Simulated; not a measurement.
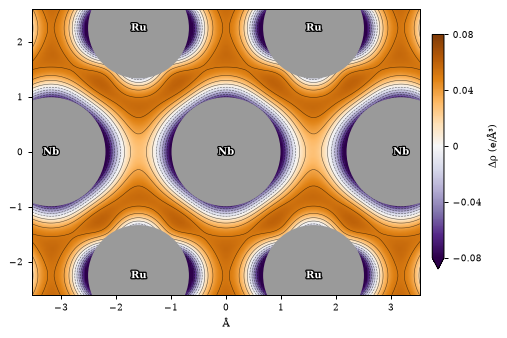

Figure. NbRu. Deformation density (self-consistent density less superposed neutral spherical atoms): a map on the (101̄) plane of the conventional cell, with grey discs over the atomic cores. Cores are masked to 1.0 Å (Nb) and 0.9 Å (Ru).

Space group Pm-3m; the calculation finds a residual pressure of about −2 GPa at this fixed cell.

Computed with DFT PBE, scalar-relativistic, plane waves, PAW.

In a PAW calculation such maps are meaningful between the atoms, not at the nuclei.

> Describe the bonding charge.

Nb–Ru (2.76 Å): Δρ is +0.05 e/Å³ at the midpoint.
Nb–Nb (3.18 Å): Δρ is +0.03 e/Å³ at the midpoint.
Ru–Ru (3.18 Å): Δρ is +0.05 e/Å³ at the midpoint.
Over the whole cell, outside the masked cores, the largest gain, 0.06 e/Å³, lies 1.2 Å from a ruthenium nucleus and 1.5 Å from a niobium one, and the largest loss lies at the edge of the masked core of Ru.
The rearranged charge, half the integral of |Δρ|, is about 0.42 e an atom.
Bader charges: Nb +1.03 and Ru −1.03 e. Among metals such charges hang on how the charge between the atoms is shared out.

Cost: the run behind this (2 atoms in its input) needed 22 s (wall time) on one thread of Arm Neoverse N1, with a peak memory of 0.33 GiB. The command was `dft run input.yaml --threads 1 --pin off --max-ram 2560MiB --backend cpu --events-out ev --progress --plain --runs-dir out`. The host was shared, so the time is rough. The program was a development build.
